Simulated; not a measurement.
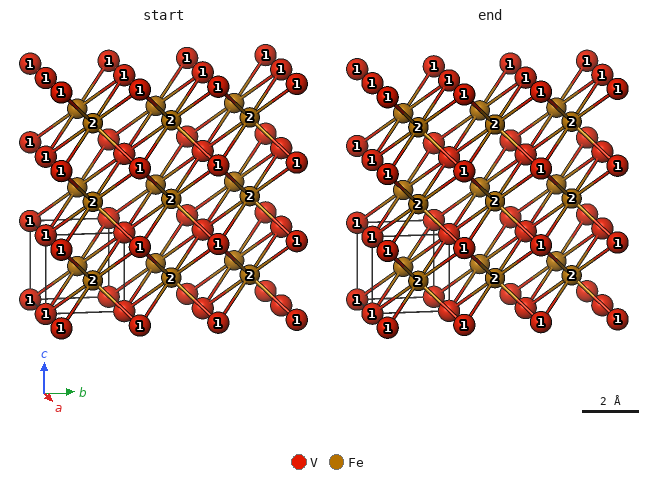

The structure of solid VFe (a generated structure, set up in Pm-3m) (coarse preliminary run) before (left) and after (right) a relaxation, at one scale.

The picture is a ball-and-stick view of the cell of the calculation, repeated 2 × 3 × 3 with one cell outlined, seen slightly off an axis.

Case: Os → Fe on all its sites, cell and atoms relaxed.

The calculation used DFT PBEsol, scalar-relativistic, plane waves, PAW.

Input
```yaml
crystal:
  lattice:
    - [2.9049698697, 0.0, 0.0]
    - [0.0, 2.9049698697, 0.0]
    - [0.0, 0.0, 2.9049698697]
  atoms:
    - { symbol: V, position: [0.0, 0.0, 0.0], spin: -0.39 }
    - { symbol: Fe, position: [0.5, 0.5, 0.5], spin: 1.39 }
basis:
  ecutwfc: 420
kpoints:
  mp_grid: { grid: [8, 8, 8] }
hamiltonian:
  xc: pbesol
scf:
  occupations: { method: gaussian, width: 0.1 }
output:
  forces: true
  stress: true
  eigenvalues: true
  populations: true
magnetization:
  spin_polarized: true
relax:
  adjacent_minimum: "off"
  f_tol: 0.05
  max_steps: 60
  cell: { stress_tol: 0.5 }
```

> Summarise the run.

The energy falls by 73.8 meV per cell of the calculation in 2 accepted moves (3 points after the start). All forces vanish by symmetry, so only the cell relaxes. Pressure: −13.54 GPa at the start and 0.44 GPa at the end. The SCF was repeated once at an unchanged geometry on a basis and grid sized afresh for the cell, which shifted the energy by 0.7 meV per cell of the calculation at most. No atom moves by more than 0.005 Å relative to the cell. The drawn cell changes as follows: a = b = c 2.905 → 2.837 Å (−2.3 %); the volume changes by −6.8 %. Near-neighbour distances that change, for instance: V1–V1 2.905 → 2.837 Å, V1–Fe2 2.516 → 2.457 Å. The space group stays Pm-3m (No. 221).

Run time: the PBEsol cell relaxation behind this (2 atoms in its input) took 10 s of wall time on one thread (processor not recorded). The program was a development build.
